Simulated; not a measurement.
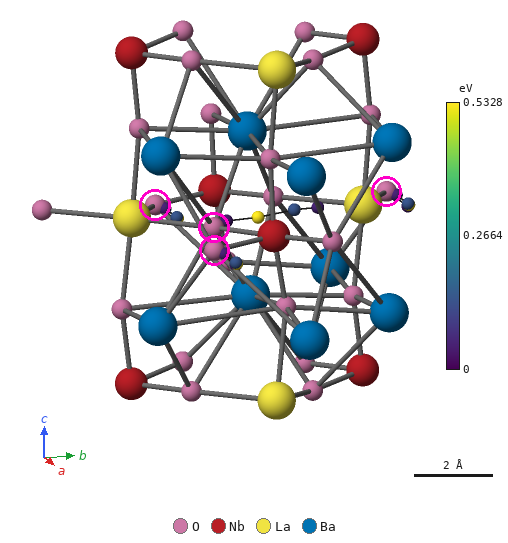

A nudged-elastic-band calculation for a defect cell of composition Ba4La2Nb2O11 with an O vacancy (19 atoms in the cell). Images are numbered from 0 (start) to 4 (end). The start is drawn whole; smaller spheres mark the moving atoms (O) in the later images, joined by lines and coloured by the energy of the image relative to the start. A ball-and-stick model of the atoms within 5.6 Å of the middle of the path, seen slightly off an axis. The atoms that move most are ringed. Bonds to atoms that aren't drawn are left out.

All numbers below come from an electronic-structure code, DFT, PAW plane waves, PBE. Set-up: plane-wave cutoff 420 eV; k-point mesh 3 × 2 × 3; Gaussian smearing 0.1 eV; 3 movable images; climbing image; force threshold 0.1 eV/Å; iteration limit 40.

Question: What moves, how far, and at what cost in energy?

Answer: An O atom travels furthest, 2.73 Å from end to end, roughly along +b, on a path that bends up to 0.36 Å away from the straight line. At the highest image its nearest neighbour (Nb) is 1.88 Å away, against 2.13 Å at the start, and the surrounding atoms stand up to 0.64 Å off the mean of their end positions. The energy climbs by 0.53 eV to image 2 and then falls by 0.48 eV, so the end point sits at +0.05 eV. The band converged in 17 iterations. The largest component of the band force went from 11 to 0.093 eV/Å. The climbing image converged on the top of the path. Its curvatures weren't checked. The force threshold of 0.1 eV/Å is loose, so the barrier is approximate.

Limits of the set-up: the periodic images lie only 6.1 Å apart, so the values are limited by the cell's size.

Cost: 15 min on 4 threads of Arm Neoverse V1, with other jobs on the host, peak memory 2.1 GiB.
